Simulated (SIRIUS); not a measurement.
**Energy of C along an even scaling of the cell**

System: C (P6₃/mmc, 4 atoms in the cell).
Method: Kohn-Sham DFT of a periodic cell, PBEsol, dojo-sr-pbesol-0.4.1-standard, no spin polarisation (SIRIUS 7.12.0).

The 7 runs differ only in the geometry, by an even scaling of the cell at fixed fractional positions. The structure derives from an entry of the Crystallography Open Database.

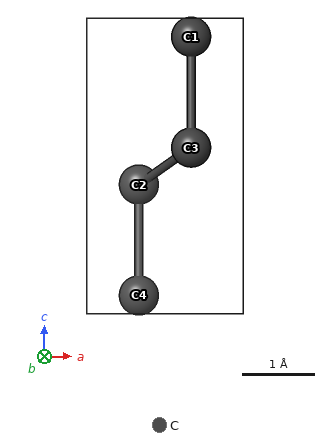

Figure 1. The structure of run 4 (ball-and-stick view of the cell of the calculation, along the b axis; atoms are numbered from 1 in the order of the input). An atom can appear more than once, as a periodic image.

**Input of run 4**
```
{
  "control": {
    "processing_unit": "cpu",
    "verbosity": 2,
    "num_bands_to_print": 15,
    "print_forces": true,
    "print_stress": true
  },
  "parameters": {
    "electronic_structure_method": "pseudopotential",
    "xc_functionals": ["XC_GGA_X_PBE_SOL", "XC_GGA_C_PBE_SOL"],
    "gk_cutoff": 9.1,
    "pw_cutoff": 18.2,
    "ngridk": [12, 12, 7],
    "shiftk": [0, 0, 0],
    "smearing": "fermi_dirac",
    "smearing_width": 0.0018374661,
    "num_bands": 15,
    "num_mag_dims": 0,
    "num_dft_iter": 100,
    "energy_tol": 1e-08,
    "density_tol": 1e-06
  },
  "iterative_solver": {
    "type": "davidson",
    "min_tolerance": 1e-10
  },
  "mixer": {
    "type": "anderson",
    "beta": 0.7,
    "max_history": 8
  },
  "settings": {
    "tol_ne": 1e-10,
    "pseudo_grid_cutoff": 6.5
  },
  "unit_cell": {
    "lattice_vectors": [
      [4.766078258919, 0.0, 0.0],
      [-2.383039129459, 4.127544848677, 0.0],
      [0.0, 0.0, 7.783026016884]
    ],
    "atom_coordinate_units": "lattice",
    "atom_types": ["C"],
    "atom_files": {
      "C": "C.json"
    },
    "atoms": {
      "C": [
        [0.6666666667, 0.3333333333, 0.9375],
        [0.3333333333, 0.6666666667, 0.4375],
        [0.6666666667, 0.3333333333, 0.5625],
        [0.3333333333, 0.6666666667, 0.0625]
      ]
    }
  }
}
```

Command:
```bash
upf_to_json C.upf
OMP_NUM_THREADS=1 sirius.scf --input=sirius.json --output=out.json --task=0
```

Run 3 differs from it as follows:
```diff
-      [4.766078258919, 0.0, 0.0],
-      [-2.383039129459, 4.127544848677, 0.0],
-      [0.0, 0.0, 7.783026016884]
+      [4.734090192632, 0.0, 0.0],
+      [-2.36704509641, 4.099842370759, 0.0],
+      [0.0, 0.0, 7.730789369064]
```

**Results, with one run withheld**

```csv
run,volume per atom (Å³),"free energy per atom, from the lowest run given (meV)",pressure (GPa),gap on the mesh (eV)
1,5.332,27.71,28.97,2.97
2,5.445,11.11,17.74,3.05
3,5.559,?,?,?
4,5.672,0.00,−1.79,3.18
5,5.786,4.19,−10.26,3.24
6,5.899,14.11,−17.97,3.30
7,6.012,29.22,−24.98,3.36
```

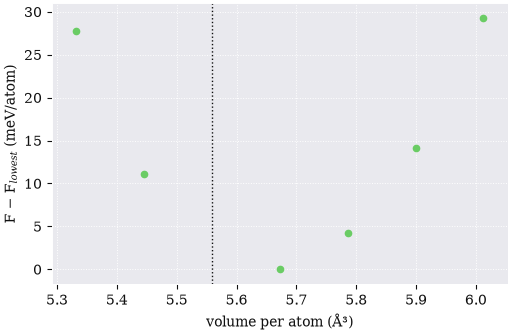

Figure 2. Free energy per atom of the runs given; the dotted line marks run 3.

Estimate the energy of run 3 from the others.

A cubic polynomial in V^(−2/3) (the Birch–Murnaghan form), fitted to the 6 runs given, misses them by at most 0.03 meV per atom. With x = V^(−2/3) − 0.31403 Å⁻², it reads F = 0.1068 − 413.2 x + 1.8037e+05 x² − 88246 x³ (meV per atom). At run 3 it gives 2.06 meV per atom, and the run itself gives 2.10. The slope of the fit gives a pressure −dF/dV of 7.67 GPa there, and the run prints 7.52 GPa. The two needn't agree exactly: the fit is approximate, and the printed stress carries an error of its own. The fit has its minimum at 5.652 Å³ per atom, where V d²F/dV² gives 451 GPa. Cell shape and fractional positions are held, so this is the stiffness under even scaling; the relaxed bulk modulus wasn't computed. The gap on the mesh goes, without turning, from 2.97 eV in run 1 to 3.36 eV in run 7; run 3 has 3.12 eV. These are gaps of this functional on this mesh, which can miss the band edges; they aren't the measured gap.

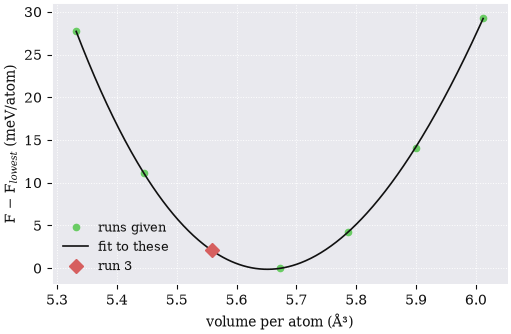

Figure 3. The fit and the withheld run.

**Some lines of the output (run 3)**
```
[...]
[find] Total energy                   :     -24.01194315 (Ha),     -48.02388630 (Ry)
[find] Free energy (E-TS)             :     -24.01194315 (Ha),     -48.02388630 (Ry)
[find] band gap (eV)                  :       3.11491882
[find] Efermi                         :       0.55305357
[find] Total energy                   :     -24.01194316 (Ha),     -48.02388631 (Ry)
[find] Free energy (E-TS)             :     -24.01194316 (Ha),     -48.02388631 (Ry)
[find] band gap (eV)                  :       3.11517205
[find] Efermi                         :       0.55304111
[find] band gap (eV)                  :       3.11520868
[find] Efermi                         :       0.55303900
[find] band gap (eV)                  :       3.11521928
[find] Efermi                         :       0.55303858
[find] band gap (eV)                  :       3.11524869
[find] Efermi                         :       0.55303716
```

Time and hardware: 7 timed runs behind this (PBEsol single point; inputs of 4 atoms) took 35 to 48 s of wall time each (median 45 s), on one thread of Intel Xeon Platinum 8375C (Ice Lake). The hosts were shared with other jobs, which can slow a run.
